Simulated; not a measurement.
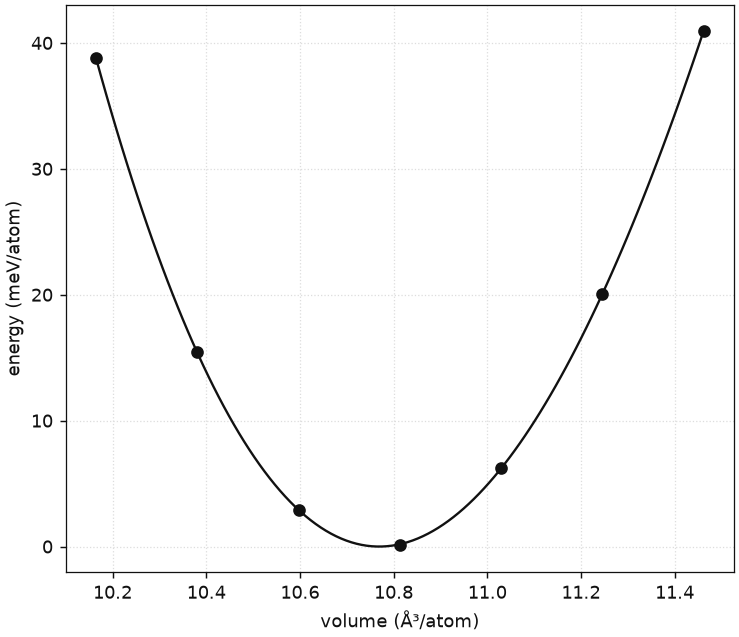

The plot gives the computed energy against volume for TaN, space group Fm-3m (No. 225).

Structure:
```cif
data_structure
_symmetry_space_group_name_H-M 'P 1'
_symmetry_Int_Tables_number 1
_cell_length_a 3.1273
_cell_length_b 3.1273
_cell_length_c 3.1273
_cell_angle_alpha 60.000
_cell_angle_beta 60.000
_cell_angle_gamma 60.000
_cell_volume 21.63
loop_
_atom_site_label
_atom_site_type_symbol
_atom_site_fract_x
_atom_site_fract_y
_atom_site_fract_z
_atom_site_occupancy
Ta1 Ta 0.50000 0.50000 0.50000 1
N1 N 0.00000 0.00000 0.00000 1
```

How it was computed, with an electronic-structure code: plane-wave DFT, no spin polarisation; energies at scaled volumes of the given cell, shape and fractions fixed, counted from the fit's minimum, third-order Birch-Murnaghan fit. Level: PBE.

```csv
setting,value
k mesh,10×10×10
occupations,Fermi–Dirac
smearing width,0.05 eV
potentials,built-in PAW
wave cutoff,420 eV
density cutoff,1680 eV
```

This calculation gives: equilibrium volume 10.77 Å³/atom and bulk modulus 330 GPa.

Now the level changes from PBE to r2SCAN. The second calculation uses wave cutoff 500.0 eV. Predict the effect.

The equilibrium volume falls from 10.77 to 10.62 Å³/atom (−1.4 %) and the bulk modulus rises from 330 to 352 GPa (+6.7 %).

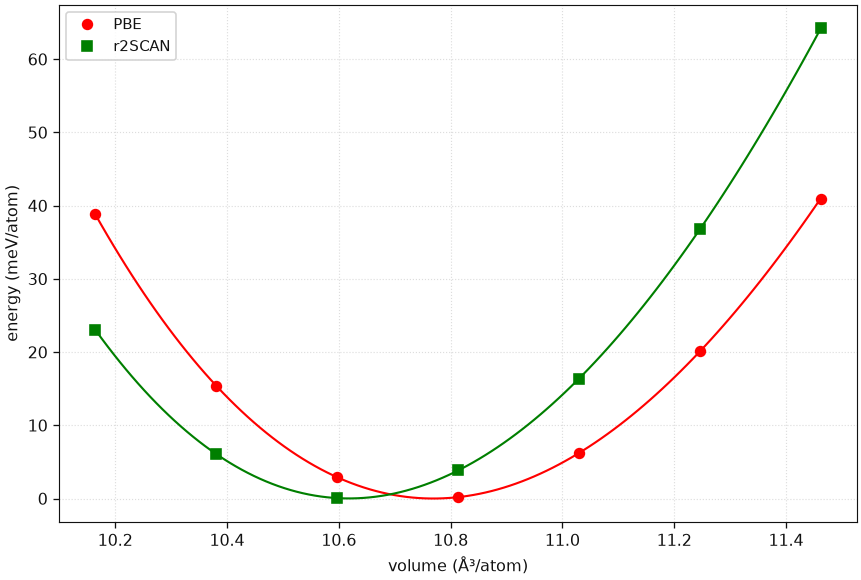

The two results together.

V0 and the bulk modulus come from third-order Birch–Murnaghan fits.

Wall time of the runs with 2 atoms in the input: PBE single point (7 runs), 0.89 to 1.1 s each; r2SCAN single point (7 runs), 1.8 to 2.2 s each; PBE equation of state, 6.9 s; r2SCAN equation of state, 13 s. They ran on 2 threads of Arm Neoverse V1. The times give a sense of scale, and aren't a controlled comparison. The hosts were shared, so the times are rough. The program was a development build.
